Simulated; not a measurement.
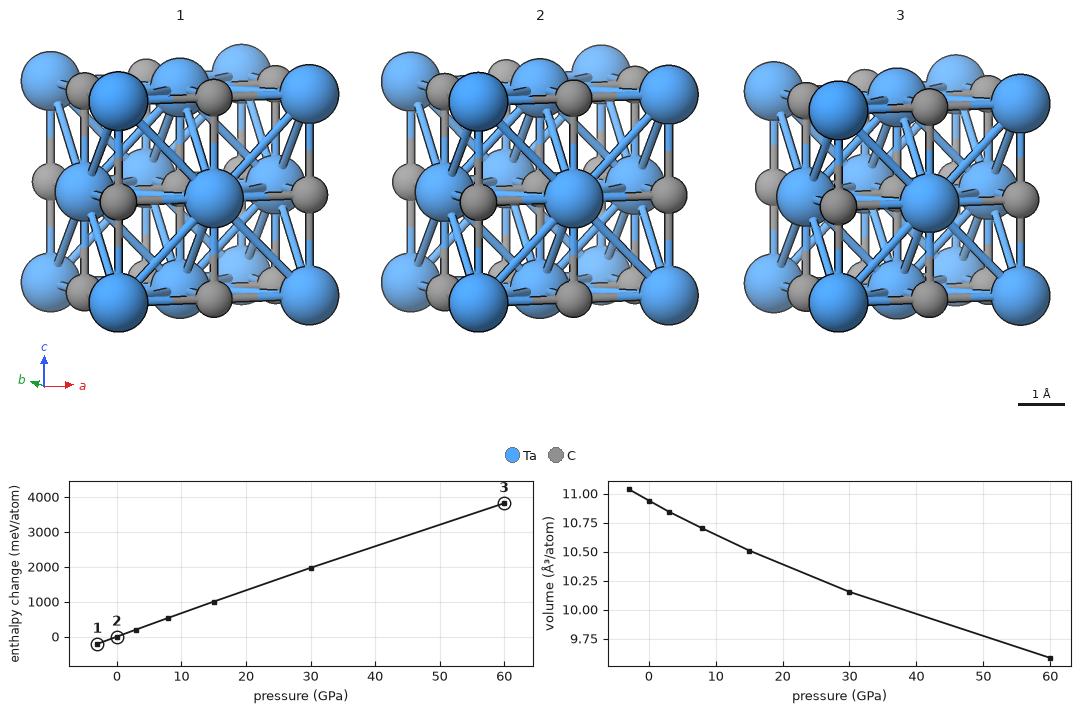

Members of a series of calculations on solid TaC (set up in Fm-3m), marked on the first curve. The picture is a ball-and-stick view of the conventional cell (4 times the calculation's cell), seen slightly off an axis. Lengths and directions refer to the drawn axes.

The calculation used DFT PBEsol, scalar-relativistic, plane waves, PAW. Settings: plane-wave cutoff 420 eV; occupations gaussian; smearing width 0.1 eV; no spin polarisation. The k-mesh is chosen for each cell (16×16×16, 18×18×18).

Q: How does the crystal respond to pressure?

A: The structure is relaxed at several pressures. 1 (pressure −3.0 GPa): enthalpy change −206 meV/atom, volume 11.04 Å³ per atom. 2 (pressure 0.0 GPa): enthalpy change 0.0 meV/atom, volume 10.94 Å³ per atom. 3 (pressure 60.0 GPa): enthalpy change 3820 meV/atom, volume 9.58 Å³ per atom. The rest compares 1 with 3. Cell: a = b = c 4.453 → 4.248 Å (−4.6 %). Volume −13.2 %. Among the bonded contacts that change: Ta–Ta 3.149 → 3.004 Å, C–Ta 2.226 → 2.124 Å.

Run times: 7 of the runs behind this (inputs of 2 atoms) took 3.9 to 15 s of wall time each (median 8.9 s), on 1 to 4 threads of Intel Xeon Platinum 8488C (Sapphire Rapids). Among them: PBEsol cell relaxation, 3.9 s on 4 threads. The hosts were shared, so the times are rough. The program was a development build.
